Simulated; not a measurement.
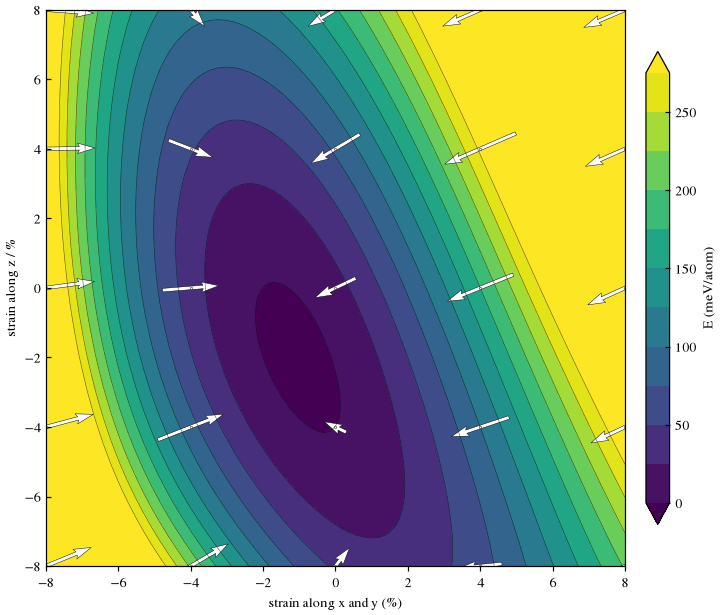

Energy landscape of Pt (P6_3/mmc, No. 194; 2 atoms in the cell). The cell is strained homogeneously, by one strain along x and y and another along z, with fractional coordinates fixed (x along [1 0 0], z along [0 0 1] of the conventional cell). Coordinates scanned: (1) strain along x and y; (2) strain along z. Grid: 5 × 5 points. Points are written as (first, second). All energies are given in meV/atom relative to the lowest grid point. The reference cell is the one listed in the database, not relaxed at this level. These are results of an electronic-structure code, DFT PBEsol, scalar-relativistic, plane waves, PAW, not measurements. Settings: cutoff 420 eV, k-mesh 18×18×10 in the order of the run's cell vectors, gaussian smearing 0.15 eV, no spin polarisation.

In the figure: filled contours, dots at the grid points, arrows along the force (downhill), their lengths compressed, one colour for all values above the top of the scale. Between grid points the surface is interpolated. 

Question: Summarise what can be read from the map.

Answer: The lowest grid point is at (0 %, −4 %). It is the only kind of minimum in the scanned range. The highest grid point, (8 %, 8 %), lies 725 meV/atom above the lowest.

Grid values (meV/atom):

```tsv
strain along z ↓, strain along x and y →	−8	−4	0	4	8
8	338	109	172	404	725
4	324	53	79	280	574
0	362	37	17	175	432
−4	481	85	0	100	305
−8	713	221	46	66	203
```
